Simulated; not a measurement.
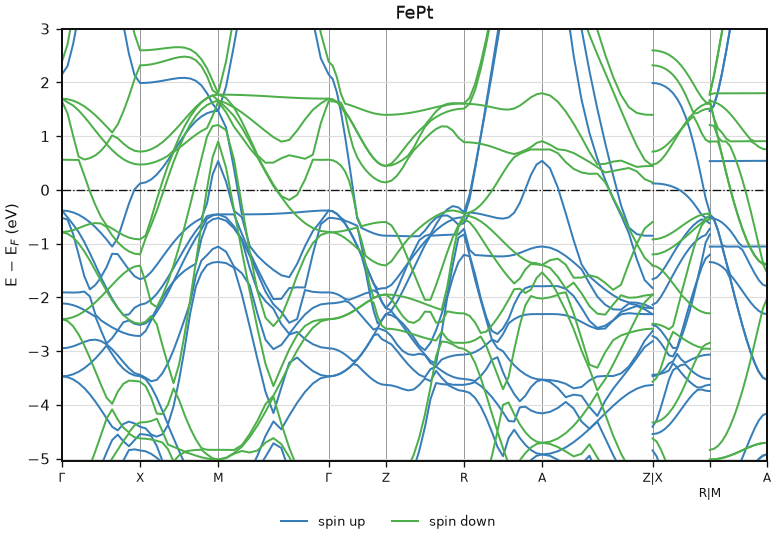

Band structure. Energies are counted from the Fermi level.

Which Bravais lattice do the labels of the path belong to?

A primitive tetragonal lattice: the path Γ–X–M–Γ–Z–R–A–Z|X–R|M–A runs through the special points of its Brillouin zone.

System: FePt, space group P4/mmm (No. 123), 2 atoms in the cell.

```cif
data_structure
_symmetry_space_group_name_H-M 'P 1'
_symmetry_Int_Tables_number 1
_cell_length_a 2.7235
_cell_length_b 2.7235
_cell_length_c 3.7200
_cell_angle_alpha 90.000
_cell_angle_beta 90.000
_cell_angle_gamma 90.000
_cell_volume 27.59
loop_
_atom_site_label
_atom_site_type_symbol
_atom_site_fract_x
_atom_site_fract_y
_atom_site_fract_z
_atom_site_occupancy
Pt1 Pt 0.50000 0.50000 0.50000 1
Fe1 Fe 0.00000 0.00000 0.00000 1
```

PBEsol, built-in PAW, collinear spin, ferromagnetic start, no spin-orbit coupling, 10×10×7 k mesh, 420 eV cutoff, Fermi-Dirac smearing of 0.05 eV.

Is there a gap at the Fermi level?

A metal: bands cross the Fermi level along this path.

Which levels at M lie nearest to the Fermi level?

At M the nearest levels lie 0.46 eV below and 0.54 eV above the Fermi level.

The run ends ferromagnetic, with 3.28 μB a cell. Spin-orbit coupling is left out, which matters for Pt. The magnetic state is the one that this start led to; another may lie lower. The PAW data sets were made with another functional. The k mesh is thin for a metal, so its Fermi level is uncertain. The cell is at −6 GPa in this functional. Bands are joined in order of energy, so crossings between the computed points show as kinks or gaps.

The PBEsol band structure behind this (2 atoms in its input) took 2.6 s (wall time) on 2 threads of AMD EPYC 9R45 (Zen 5), with a peak memory of 0.45 GiB. The command was `dft run input.yaml --threads 2 --pin off --max-ram 5632MiB --backend cpu --events-out ev --progress --plain --runs-dir out`. The host was shared, and the program was a development build.
